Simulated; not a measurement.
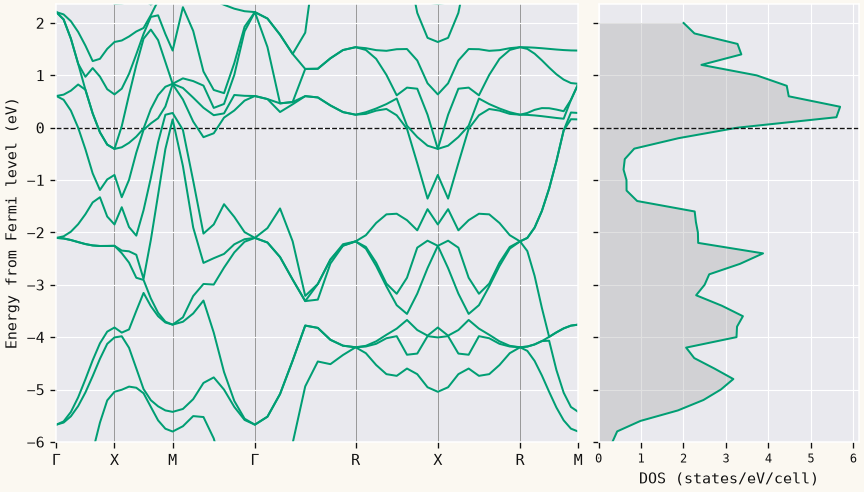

Band structure and density of states. Energies are counted from the Fermi level. The path runs straight from each named point to the next.

Q: Which system does the plot belong to?
A. LuSb, space group Fm-3m (No. 225), 2 atoms in the cell; LDA
B. VRu, space group Pm-3m, 2 atoms in the cell; LDA
C. LaMg, space group Pm-3m, 2 atoms in the cell; r2SCAN

A: B. A metal: 5 bands cross the Fermi level along this path. Bands cross the Fermi level on Γ–X, X–M, M–Γ, R–X, X–R and R–M, and not on Γ–R. At R the nearest levels lie 2.17 eV below and 0.25 eV above the Fermi level. A simple cubic lattice: the path Γ–X–M–Γ–R–X–R–M runs through the special points of its Brillouin zone.

Computed with an electronic-structure code: DFT, LDA, all-electron LAPW, scalar-relativistic, spin-polarised, 12×12×12 k mesh.

Some starting moments didn't survive the run. The cell is at −14 GPa in this functional.

Time and hardware: 3 timed runs behind this (inputs of 2 atoms) needed 11 to 61 s of wall time each, on one thread (processor not recorded). The program was a development build.
